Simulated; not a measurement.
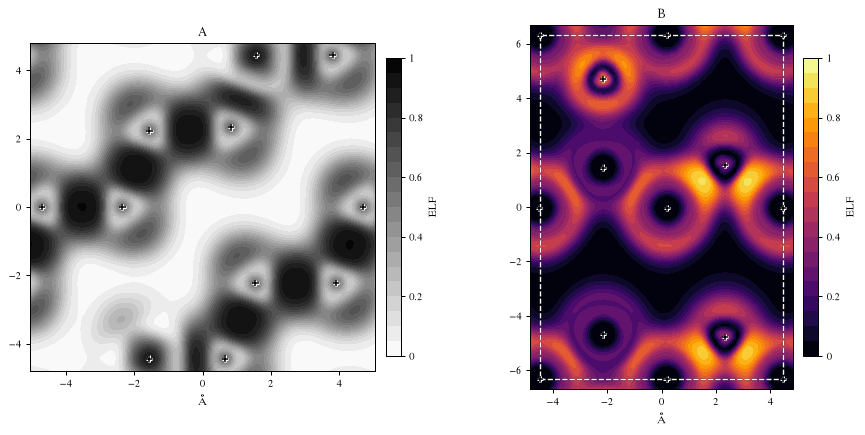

The ELF of 2 systems, each on a plane through atoms (crosses mark nuclei in the plane).

The calculation used DFT PBEsol, scalar-relativistic, plane waves, PAW.

System 1: FeSi31 (cell with a defect), the (101̄) plane of the calculation cell. The program warned that a starting moment wasn't kept; spin-polarised, but the moments vanished.

```
CELL_PARAMETERS angstrom
-5.43383 5.43383 5.43383
5.43383 -5.43383 5.43383
5.43383 5.43383 -5.43383
ATOMIC_POSITIONS crystal
Fe 0.25000 0.50000 0.00000
Si 0.25000 0.74804 0.75090
Si 0.25000 0.00000 0.50000
Si 0.49804 0.25090 0.00000
Si 0.25000 0.25090 0.24804
Si 0.49804 0.50000 0.75090
Si 0.49910 0.74910 0.49713
Si 0.75000 0.00000 0.00000
Si 0.49910 0.99713 0.24910
Si 0.75287 0.25196 0.75196
Si 0.75000 0.50000 0.50000
Si 0.00090 0.74804 0.00000
Si 0.74713 0.74910 0.24910
Si 0.00196 0.00287 0.75196
Si 0.00196 0.25196 0.50287
Si 0.00090 0.50000 0.24804
Si 0.01236 0.26236 0.76236
Si 0.00069 0.50000 0.49942
Si 0.99873 0.74931 0.24931
Si 0.25000 0.99942 0.75069
Si 0.00069 0.99942 0.00000
Si 0.25000 0.25069 0.49942
Si 0.25000 0.50000 0.23764
Si 0.49931 0.74931 0.74873
Si 0.25000 0.73764 0.00000
Si 0.50127 0.00058 0.50058
Si 0.49931 0.24873 0.24931
Si 0.74942 0.50000 0.75069
Si 0.48764 0.50000 0.00000
Si 0.75058 0.75127 0.50058
Si 0.75058 0.00058 0.25127
Si 0.74942 0.25069 0.00000
```

System 2: Al5In4Sb8 (cell with a defect), the (011) plane of the calculation cell. The program warned that a starting moment wasn't kept; spin-polarised, but the moments vanished.

```yaml
crystal:
  lattice:
    - [-4.47755, -4.47755, -6.33070]
    - [4.47755, -4.47755, 6.33070]
    - [-4.47755, 4.47755, 6.33070]
  atoms:
    - { symbol: Al, position: [0.49985, 0.99973, 0.49976] }
    - { symbol: Al, position: [0.49961, 0.49949, 0.99967] }
    - { symbol: Al, position: [0.99959, 0.00512, 0.00538] }
    - { symbol: Al, position: [0.99969, 0.49404, 0.49411] }
    - { symbol: In, position: [0.99987, 0.99194, 0.50762] }
    - { symbol: In, position: [0.99988, 0.50747, 0.99204] }
    - { symbol: In, position: [0.48415, 0.99187, 0.99192] }
    - { symbol: In, position: [0.51526, 0.50744, 0.50747] }
    - { symbol: Sb, position: [0.74425, 0.86160, 0.11724] }
    - { symbol: Sb, position: [0.75169, 0.36295, 0.61111] }
    - { symbol: Sb, position: [0.24786, 0.85903, 0.61102] }
    - { symbol: Sb, position: [0.25501, 0.37230, 0.11717] }
    - { symbol: Sb, position: [0.25504, 0.38222, 0.63756] }
    - { symbol: Sb, position: [0.24783, 0.88836, 0.13650] }
    - { symbol: Sb, position: [0.74442, 0.38219, 0.12691] }
    - { symbol: Sb, position: [0.75171, 0.88835, 0.64038] }
    - { symbol: Al, position: [0.99956, 0.24946, 0.24967] }
```

Match each panel to its system.

Answer. Panel A is system 1, FeSi31: the plane holds Fe and Si. Fe–Si (2.24 Å): the ELF peaks at about 0.85 between the atoms. Panel B is system 2, Al5In4Sb8: the plane holds Al, In and Sb. Al–Sb (2.65 Å): the ELF is about 0.80 at the midpoint.

Of two timed runs behind this (PBEsol relaxation; inputs of 17 to 32 atoms), the shorter needed 1.8 min of wall time and the longer 8.2 min, on 4 threads of Arm Neoverse V1 or Arm Neoverse V2. Launch command of the longer: `dft run input.yaml --threads 4 --pin off --max-ram 8192MiB --backend cpu --events-out ev --progress --plain --runs-dir out`. The hosts were shared, so the times are rough. The program was a development build.
